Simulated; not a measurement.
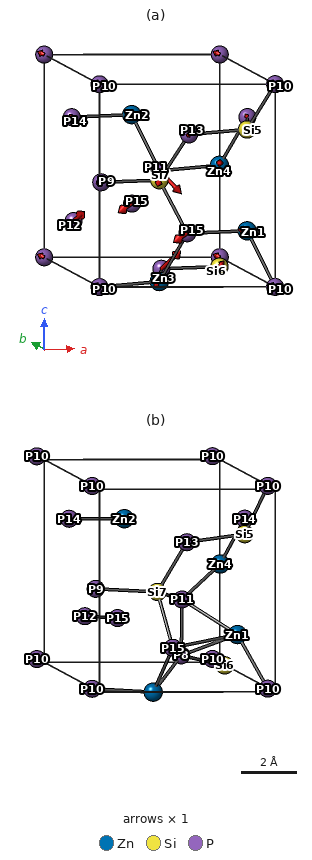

The structure of a defect cell of composition Zn4Si3P8 (cell charge +4) before (top) and after (bottom) a relaxation, at one scale. The red arrows give the displacements, at their true length.

Style: ball-and-stick. Shown: the cell of the calculation (origin shifted), slightly off an axis.

Case: Si vacancy, atoms relaxed.

Theory: DFT PBEsol, scalar-relativistic, plane waves, PAW.

The input:
```yaml
crystal:
  lattice:
    - [2.6760163547, -2.6760163547, 5.2232740309]
    - [2.6760163547, -2.6760163547, -5.2232740309]
    - [5.3520327094, 5.3520327094, 0.0]
  atoms:
    - { symbol: Zn, position: [0.5, 0.5, 0.5] }
    - { symbol: Zn, position: [0.0, 0.0, 0.0] }
    - { symbol: Zn, position: [1.0, 0.5, 0.25] }
    - { symbol: Zn, position: [0.5, 1.0, 0.75] }
    - { symbol: Si, position: [0.5, 0.5, 0.0] }
    - { symbol: Si, position: [0.5, 0.0, 0.25] }
    - { symbol: Si, position: [0.0, 0.5, 0.75] }
    - { symbol: P, position: [0.1322786616, 0.8822786616, 0.2572786616] }
    - { symbol: P, position: [0.6322786616, 0.3822786616, 0.7572786616] }
    - { symbol: P, position: [0.6177213384, 0.3677213384, 0.2427213384] }
    - { symbol: P, position: [0.1177213384, 0.8677213384, 0.7427213384] }
    - { symbol: P, position: [0.6322786616, 0.8822786616, 0.4927213384] }
    - { symbol: P, position: [0.1322786616, 0.3822786616, 0.9927213384] }
    - { symbol: P, position: [0.6177213384, 0.8677213384, 0.0072786616] }
    - { symbol: P, position: [0.1177213384, 0.3677213384, 0.5072786616] }
total_charge: 4
basis:
  ecutwfc: 420
kpoints:
  mp_grid: { grid: [4, 4, 4] }
hamiltonian:
  xc: pbesol
scf:
  occupations: { method: gaussian, width: 0.05 }
output:
  forces: true
  stress: true
  eigenvalues: true
  write_density: true
  write_potential: true
  elf: true
  volumetric_format: npy
relax:
  adjacent_minimum: "off"
  f_tol: 0.02
  max_steps: 50
```

Launched with:
```bash
dft run input.yaml --threads 4 --pin off --max-ram 9216MiB --backend cpu --events-out ev --progress --plain --runs-dir out
```

Q: Summarise the run.

A: The largest moves, 1.25 Å, are those of P8 and P11. P11 goes along [1 −1 −1]. Largest moves by element: P 1.25 Å, Zn 0.44 Å, Si 0.32 Å. The cell stays as it was. Near-neighbour distances that change, for instance: Zn1–P11 4.327 → 2.729 Å, P8–P11 3.676 → 2.081 Å, P12–P15 3.676 → 2.095 Å, Zn2–P11 2.345 → 3.777 Å. New near contacts form: P12–P15 (3.68 → 2.09 Å), P8–P11 (3.68 → 2.08 Å), Zn1–P11 (4.33 → 2.73 Å), Zn1–P8 (4.33 → 2.73 Å). Near contacts open: Zn2–P11 (2.35 → 3.78 Å), Zn2–P8 (2.35 → 3.78 Å). Bond angles that change, for instance: Zn3–P8–Si6 110.7° → 133.9°, P8–Zn3–P15 108.1° → 86.7°, Zn3–P10–Si6 110.7° → 93.8°. The energy falls by 2.637 eV per cell of the calculation in 17 accepted moves (19 points after the start). Largest force component: 0.39 eV/Å at the start, 0.0081 eV/Å at the end. The line search rejected the trial step at point 14 of the run, counted from 0. 1 step only repeated the SCF at the same geometry. Cost: 5.3 min on 4 threads of Arm Neoverse V2, with other jobs on the host, peak memory 1 GiB.

Limits of the set-up: the periodic images lie only 6.5 Å apart, so the values are limited by the cell's size; the cell is charged, on a uniform background, and energies carry no finite-size correction.
